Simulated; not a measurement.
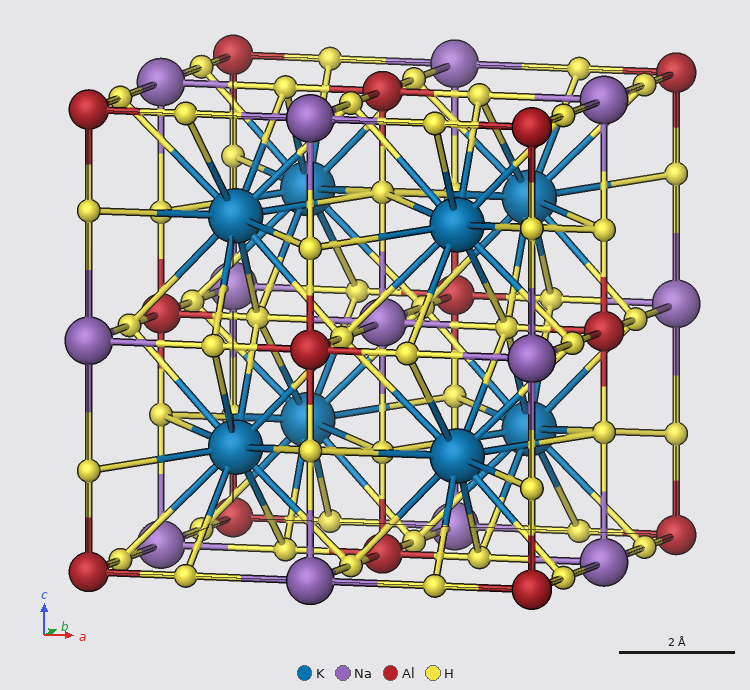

Ball-and-stick drawing of the structure, looking slightly off an axis. The lines enclose the conventional unit cell; boundary atoms appear with their images. Cell: a = 8.12 Å, b = 8.12 Å, c = 8.12 Å, α = 90.00°, β = 90.00°, γ = 90.00°.

Starting structure: a structure listed in the Materials Project. Earlier steps of the study may have refined or changed the cell and positions. The program was used for an electronic-structure calculation on it.

**Describe the arrangement of the atoms.**

Composition: K2NaAlH6. The structure has Fm-3m (No. 225) symmetry and a face-centred cubic lattice. The arrangement is known as double perovskite (elpasolite, K₂NaAlF₆ type). Cell content: 8 K, 4 Na, 4 Al, 24 H, that is 4 formula units. Around each K lie twelve H at about 2.9 Å. Na bonds to six H in an octahedral arrangement at about 2.3 Å. Al bonds to six H in an octahedral arrangement at about 1.8 Å. The H atoms are each bonded to four K, one Na and one Al in a distorted octahedral arrangement (about 2.9 Å to K, 2.3 Å to Na, 1.8 Å to Al). The bonds build a three-dimensional framework.

Results below were computed with an electronic-structure code, DFT PBE, scalar-relativistic, plane waves, PAW; the settings were plane waves up to 420 eV, k-points about 0.22 Å⁻¹ apart, Gaussian smearing of 0.02 eV, no spin polarisation.

**What is the electronic character?**

A semiconductor at this level, with a gap of 2.35 eV, indirect.

**List the Bader charges.**

K +0.79 e; Na +0.80 e; Al +2.26 e; H -0.77 e.

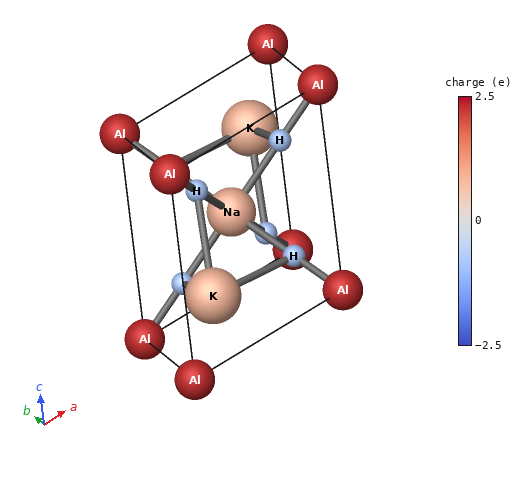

The atoms coloured by those charges. The run's cell of 10 atoms is drawn, so axes and origin can differ from the first picture.

**Can this geometry be taken as optimised?**

Yes. All forces vanish to within 0.01 eV/Å. The pressure is 0.0 GPa, close to zero.

Timing: the PBE single point behind this (10 atoms in its input) took 40 s on 2 threads of Arm Neoverse V1, with a peak memory of 0.52 GiB. Command: `dft run input.yaml --threads 2 --pin off --max-ram 5120MiB --backend cpu --events-out ev --progress --plain --runs-dir out`. The host was shared, and the program was a development build.
